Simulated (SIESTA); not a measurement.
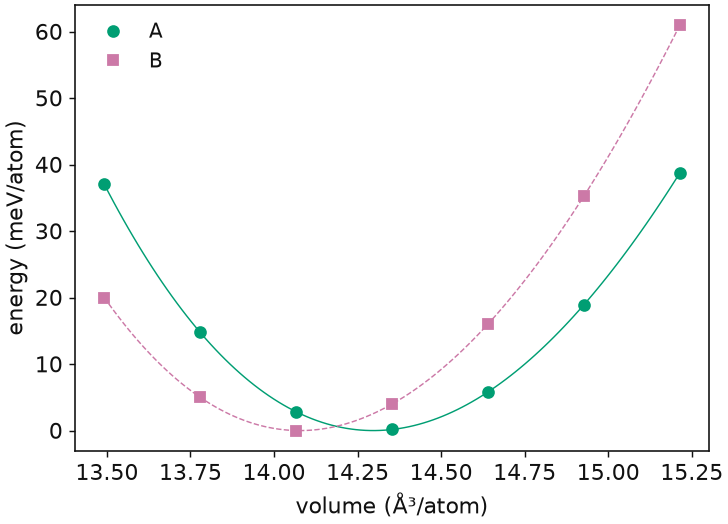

The figure compares two calculations of the energy against volume, each curve from its own zero. The first is for MoP, space group P-6m2 (No. 187).

The cell holds 2 atoms.

How it was computed, with SIESTA 5.4.2: DFT in numerical atomic orbitals with pseudopotentials, no spin polarisation; energies at scaled volumes of the given cell, shape and fractions fixed, counted from the fit's minimum, third-order Birch-Murnaghan fit. Level: PBEsol.

- k mesh: 10×10×8
- occupations: Fermi–Dirac
- smearing width: 0.05 eV
- potentials: PseudoDojo 0.4 standard, converted to PSML, two zetas on semicore shells
- program settings: basis DZP, mesh cutoff 800 Ry

In the second, the level changes from PBEsol to LDA.

> Which of A and B is the second calculation, and what did the change do?

B. The equilibrium volume falls from 14.30 to 14.08 Å³/atom (−1.5 %) and the bulk modulus rises from 236 to 244 GPa (+3.4 %).

For both, limits of the calculation: mulliken charges of long orbitals; the atomic fractions, and in a volume scan the shape, are frozen while scaling, which makes layered, chain and framework solids too stiff.

V0 and the bulk modulus come from third-order Birch–Murnaghan fits.

Wall time of the runs with 2 atoms in the input: PBEsol single point (7 runs), 45 to 50 s each; LDA single point (7 runs), 3.2 to 3.7 min each; PBEsol equation of state, 5.6 min; LDA equation of state, 23 min. They ran on one thread of AMD EPYC 9R45 (Zen 5) or Intel Xeon at 2.5 GHz (Skylake/Cascade Lake). This isn't a like-for-like benchmark. The hosts were shared with other jobs.
